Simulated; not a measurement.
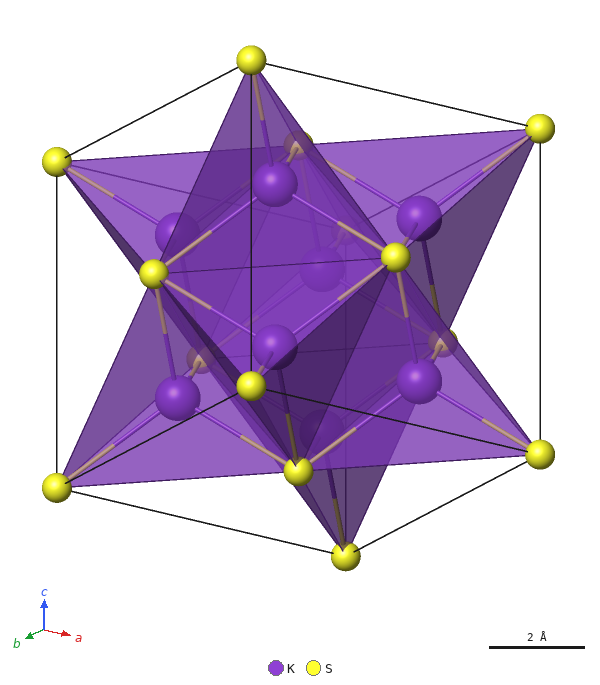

Reference structure: a symmetric starting cell of K₂S. The picture is a polyhedral view of the conventional cell (4 times the calculation's cell), seen from a free direction. Lengths and directions refer to the drawn axes.

Method: DFT PBE, scalar-relativistic, plane waves, PAW. Settings: plane-wave cutoff 420 eV; k-point mesh 6 × 6 × 6; occupations gaussian; smearing width 0.02 eV; no spin polarisation.

Now this is done to it. All lengths are scaled by +3.1 % (volume +9.5 %), the atoms keeping their fractional coordinates. No relaxation follows. The starting cell wasn't computed here and needn't be at equilibrium, so the pressure needn't be due to the change alone.

Input file:
```yaml
crystal:
  lattice:
    - [0.0, 3.80850839, 3.80850839]
    - [3.80850839, 0.0, 3.80850839]
    - [3.80850839, 3.80850839, 0.0]
  atoms:
    - { symbol: K, position: [0.25, 0.25, 0.25] }
    - { symbol: K, position: [0.75, 0.75, 0.75] }
    - { symbol: S, position: [0.0, 0.0, 0.0] }
basis:
  ecutwfc: 420
kpoints:
  mp_grid: { grid: [6, 6, 6] }
hamiltonian:
  xc: pbe
scf:
  occupations: { method: gaussian, width: 0.02 }
output:
  forces: true
  stress: true
  eigenvalues: true
```

Run as
```bash
dft run input.yaml --threads 1 --pin off --max-ram 1331MiB --backend cpu --events-out ev --progress --plain --runs-dir out
```

**Predict the response.**

Near-neighbour distances before and after: K–S 3.200 → 3.298 Å. The space group stays Fm-3m (No. 225). The pressure is −1.0 GPa (not all of it need come from the change, since the unchanged cell can be under pressure at this level too). All forces vanish by symmetry.

The changed structure in the same view:

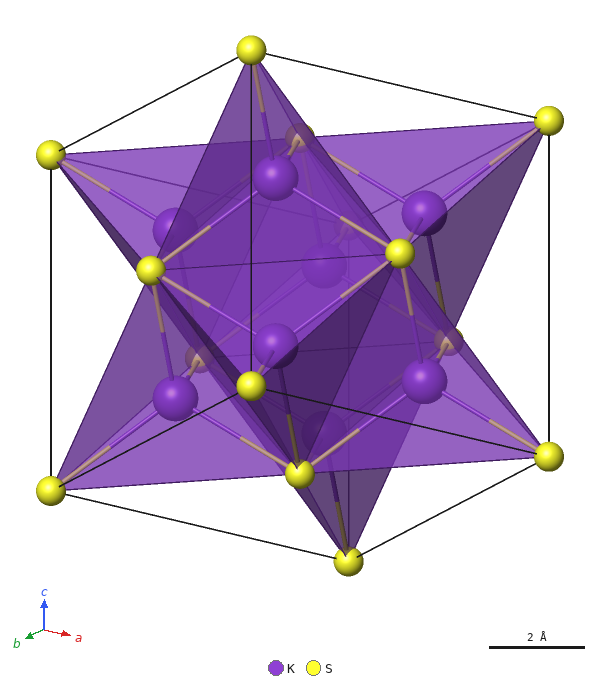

Timing: the PBE single point behind this (3 atoms in its input) needed 9.1 s on one thread (processor not recorded). The program was a development build.
